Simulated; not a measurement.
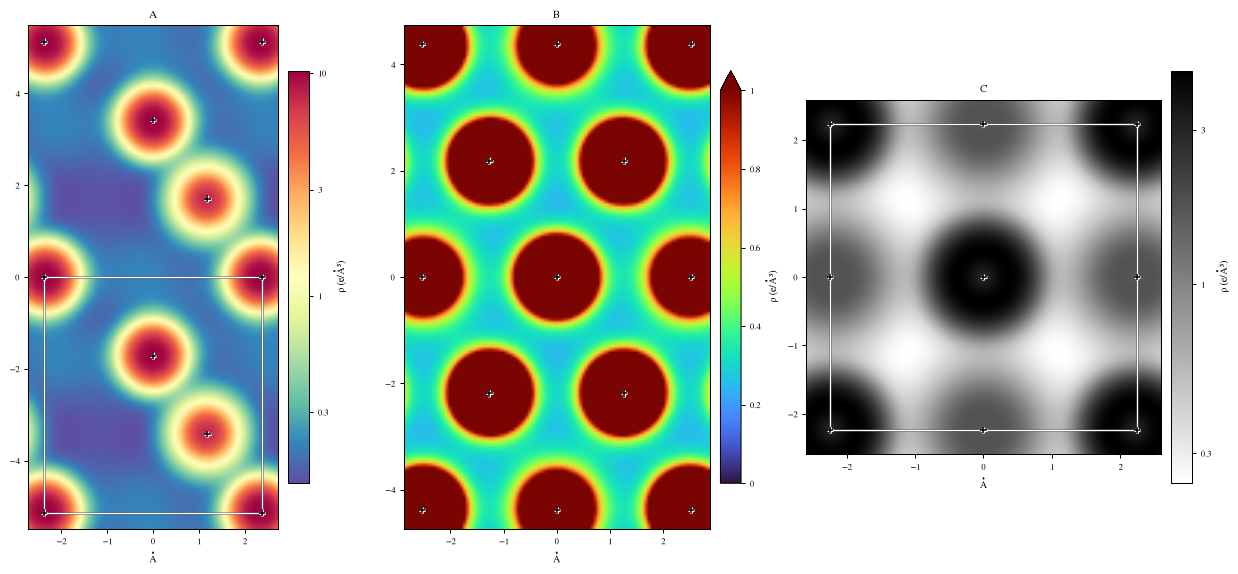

The valence charge density (pseudo) of 3 systems, each on a plane through atoms (crosses mark nuclei in the plane).

All numbers below come from DFT PBE, scalar-relativistic, plane waves, PAW.

System 1: TaC, the (010) plane of the conventional cell. Space group Fm-3m; a structure from a database of computed crystals, not necessarily the ambient phase; computed without spin polarisation.

System 2: Ti6O, the (11̄0) plane of the conventional cell. Space group P-31m; not relaxed (largest force 0.5 eV/Å); computed without spin polarisation.

```
Ti O
1.0
     5.13000    0.00000    0.00000
    -2.56500    4.44271    0.00000
     0.00000    0.00000    4.74000
Ti O
6 1
Direct
  0.33300 0.00000 0.25000
  0.00000 0.33300 0.25000
  0.66700 0.66700 0.25000
  0.00000 0.66700 0.75000
  0.66700 0.00000 0.75000
  0.33300 0.33300 0.75000
  0.00000 0.00000 0.00000
```

System 3: Ni3Ge, the (111) plane of the conventional cell. Space group Pm-3m; a structure from a database of computed crystals, not necessarily the ambient phase; computed without spin polarisation.

**Match each panel to its system.**

Panel A is system 2, Ti6O: the plane holds Ti and O. Ti–O (2.08 Å): the density is about 0.48 e/Å³ at the midpoint. Panel B is system 3, Ni3Ge: the plane holds Ni and Ge. Ni–Ni (2.53 Å): ρ at the midpoint is about 0.31 e/Å³. Panel C is system 1, TaC: the plane holds Ta and C. Ta–C (2.24 Å): ρ at the midpoint is about 0.56 e/Å³.

Wall time of the runs: PBE cell relaxation (2 runs, 2 to 4 atoms), 9.1 to 36 s each on one thread; PBE single point (7 atoms), 33 s on 2 threads. They ran on various Arm Neoverse and Intel Xeon processors. Launch command of the longest: `dft run input.yaml --threads 1 --pin off --max-ram 2560MiB --backend cpu --events-out ev --progress --plain --runs-dir out`. The times give a sense of scale, and aren't a controlled comparison. The hosts were shared, and the program was a development build.
